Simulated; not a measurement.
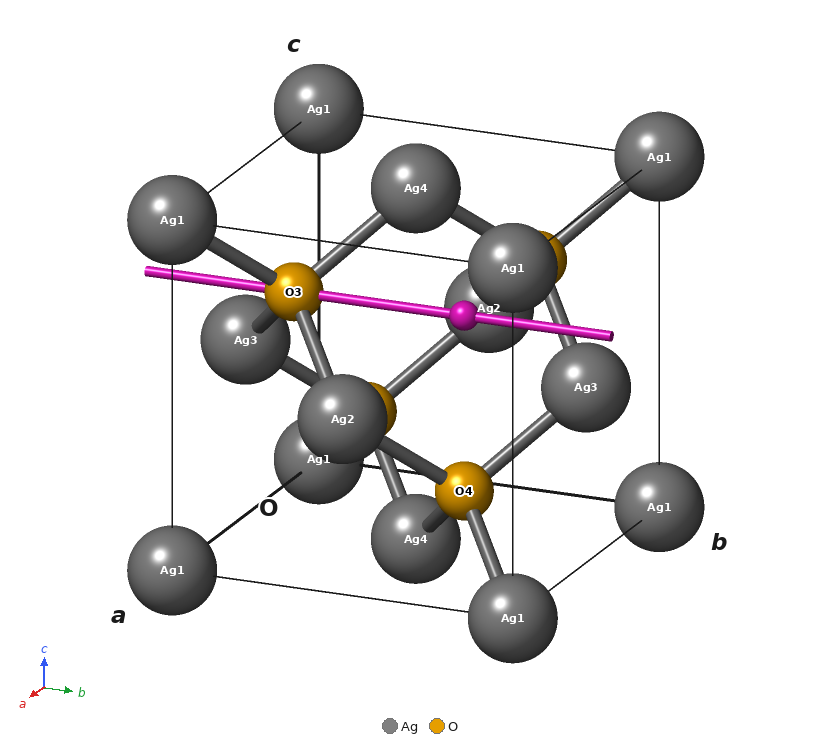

The coloured rod is the axis of a symmetry operation of the crystal, the small sphere its inversion point. Crystal: AgO, the geometry relaxed at a target pressure of 2 GPa with DFT PBEsol, scalar-relativistic, plane waves, PAW. Symmetry computed with spglib at a tolerance of 0.002 Å; standard conventional cell.

a = 4.920 Å, b = 4.920 Å, c = 4.920 Å, α = 90.00°, β = 90.00°, γ = 90.00°.

| atom | x | y | z |
| --- | --- | --- | --- |
| Ag1 | 0.0000 | 0.0000 | 0.0000 |
| O1 | 0.2500 | 0.2500 | 0.2500 |
| Ag2 | 0.0000 | 0.5000 | 0.5000 |
| O2 | 0.2500 | 0.7500 | 0.7500 |
| Ag3 | 0.5000 | 0.0000 | 0.5000 |
| O3 | 0.7500 | 0.2500 | 0.7500 |
| Ag4 | 0.5000 | 0.5000 | 0.0000 |
| O4 | 0.7500 | 0.7500 | 0.2500 |

Take the operation x, y, z → z, −y+3/2, −x+3/2.

What kind of operation is it, and where does it lie?

It is a −4 rotoinversion axis with its inversion point at (3/4, 3/4, 3/4), along [0 1 0].

Onto which atom does it carry each atom (up to whole multiples of a, b and c)?

Ag1 → Ag2, O1 → O1, Ag2 → Ag3, O2 → O4, Ag3 → Ag4, O3 → O3, Ag4 → Ag1, O4 → O2.

What is the crystal's space group?

F-43m (No. 216).

Cost: the run behind this (2 atoms in its input) needed 25 s (wall time) on one thread (processor not recorded). The program was a development build.
